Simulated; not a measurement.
ScAl: several calculations on one system

## 1. Relaxation

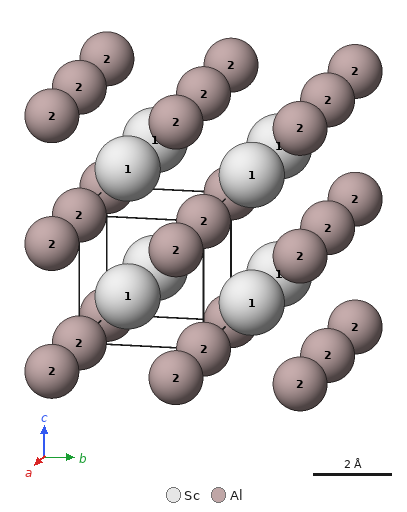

This is the input geometry for a relaxation of solid ScAl (set up in P4/mmm). A spheres-only model of the cell of the calculation, repeated 2 × 2 × 2 with one cell outlined, seen slightly off an axis.

Case: biaxial strain in the a-b plane of -2.0 %; c and atoms relaxed.

The calculation used DFT r2SCAN, scalar-relativistic, plane waves, PAW.

Input file:
```yaml
crystal:
  lattice:
    - [3.3017132337, 0.0, 0.0]
    - [0.0, 3.3017132337, 0.0]
    - [0.0, 0.0, 3.409524278]
  atoms:
    - { symbol: Sc, position: [0.5, 0.5, 0.5] }
    - { symbol: Al, position: [0.0, 0.0, 0.0] }
basis:
  ecutwfc: 500
kpoints:
  mp_grid: { grid: [16, 16, 16] }
hamiltonian:
  xc: r2scan
scf:
  occupations: { method: gaussian, width: 0.1 }
output:
  forces: true
  stress: true
  eigenvalues: true
relax:
  adjacent_minimum: "off"
  f_tol: 0.008
  max_steps: 40
  cell: { stress_tol: 0.015, fix: [a, b, gamma] }
```

Command:
```bash
dft run input.yaml --threads 1 --pin off --max-ram 2560MiB --backend cpu --events-out ev --progress --plain --runs-dir out
```

> Predict the outcome.

Over 1 accepted move (2 points after the start) the energy falls by 4.9 meV per cell of the calculation. All forces vanish by symmetry, so only the cell relaxes. Pressure: 2.55 GPa at the start and 0.68 GPa at the end. At 1 point the geometry stayed and the basis and grid were re-selected for the new cell (energy shift of 0.3 meV per cell of the calculation at most each time). The atoms keep their places relative to the cell (all moves are under 0.005 Å). Cell: a = b unchanged at 3.302 Å, c 3.410 → 3.485 Å (+2.2 %). Volume +2.2 %. Some distances before and after: Sc1–Sc1 3.410 → 3.485 Å, Sc1–Al2 2.891 → 2.913 Å. The space group stays P4/mmm (No. 123). Cost: 80 s on 1 thread of Arm Neoverse V1, with other jobs on the host, peak memory 0.58 GiB.

The end point in the same view:

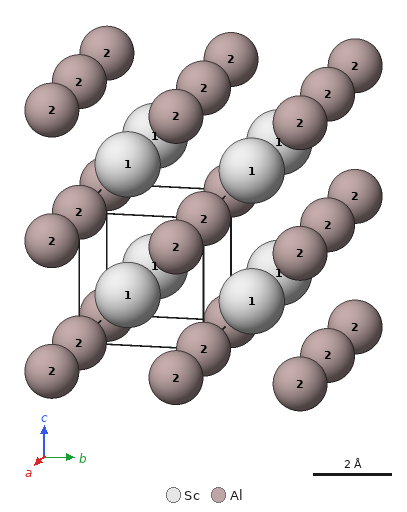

## 2. Relaxation

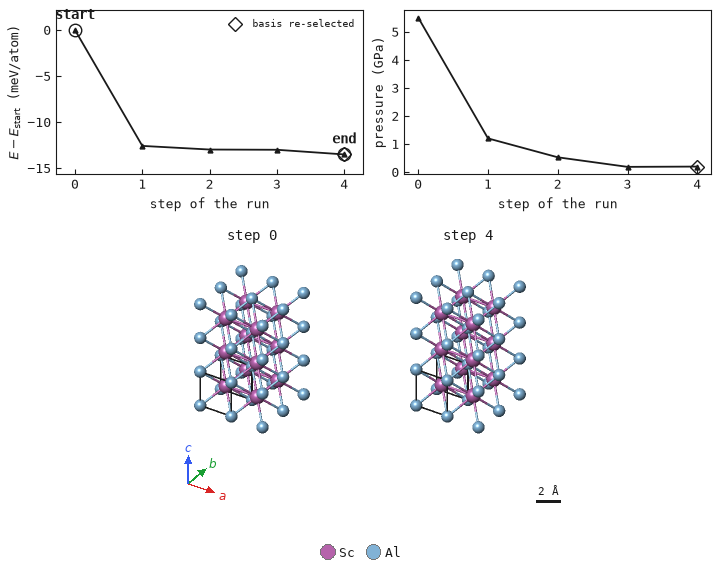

First and last geometry of a relaxation of solid ScAl (set up in P4/mmm), with the history of the run. Style: ball-and-stick. Shown: the cell of the calculation, repeated 2 × 2 × 3 with one cell outlined, from a free direction.

Case: biaxial strain in the a-b plane of -4.0 %; c and atoms relaxed.

Theory: DFT r2SCAN, scalar-relativistic, plane waves, PAW. Set-up: plane-wave cutoff 500 eV; k-point mesh 16 × 16 × 16; occupations gaussian; smearing width 0.1 eV; no spin polarisation; cell relaxed at fixed a, b, gamma; force threshold 0.008 eV/Å; at most 40 steps.

What do the curves and the structures tell?

Answer. It converged. The atoms keep their places relative to the cell (all moves are under 0.005 Å). Cell: a = b unchanged at 3.234 Å, c 3.450 → 3.664 Å (+6.2 %). Volume +6.2 %. Among the contacts that change: Al–Sc 2.865 → 2.930 Å. The space group stays P4/mmm (No. 123). After 3 accepted moves (4 points after the start) the energy has fallen by 13.5 meV per atom. All forces vanish by symmetry, so only the cell relaxes. The pressure goes from 5.51 to 0.20 GPa. The SCF was repeated once at an unchanged geometry on a basis and grid sized afresh for the cell, which shifted the energy by 0.5 meV per atom at most.

## 3. Series

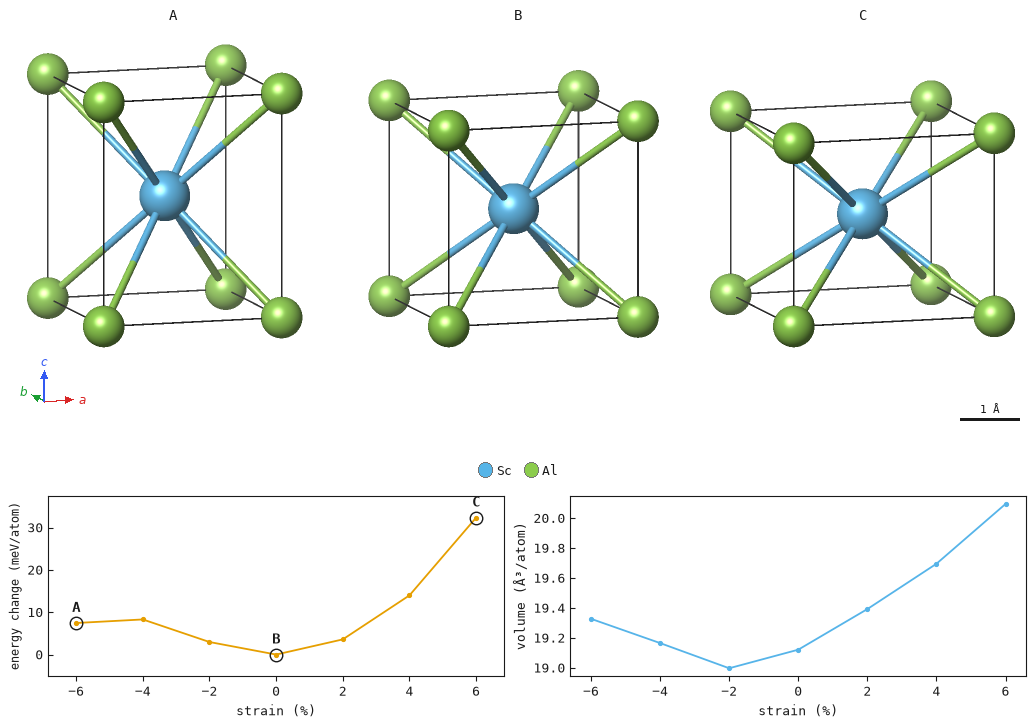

Members of a series of calculations on solid ScAl (set up in Pm-3m), marked on the first curve. A ball-and-stick model of the cell of the calculation, seen slightly off an axis.

All numbers below come from an electronic-structure code, DFT r2SCAN, scalar-relativistic, plane waves, PAW. Settings: plane-wave cutoff 500 eV; k-point mesh 16 × 16 × 16; occupations gaussian; smearing width 0.1 eV; no spin polarisation.

Which kind of strain is it, and how does the structure respond?

Biaxial strain in the a–b plane, c and atoms relaxed. A (strain −6.0 %): energy change 7.5 meV/atom, volume 19.33 Å³ per atom. B (strain 0.0 %): energy change 0.0 meV/atom, volume 19.12 Å³ per atom. C (strain 6.0 %): energy change 32.3 meV/atom, volume 20.09 Å³ per atom. The rest compares A with C. The drawn cell changes as follows: a = b 3.167 → 3.571 Å (+12.8 %), c 3.854 → 3.151 Å (−18.2 %); the volume changes by +4.0 %. Near-neighbour distances before and after: Sc–Sc 3.854 → 3.151 Å, Sc–Sc 3.167 → 3.571 Å, Al–Sc 2.954 → 2.976 Å.
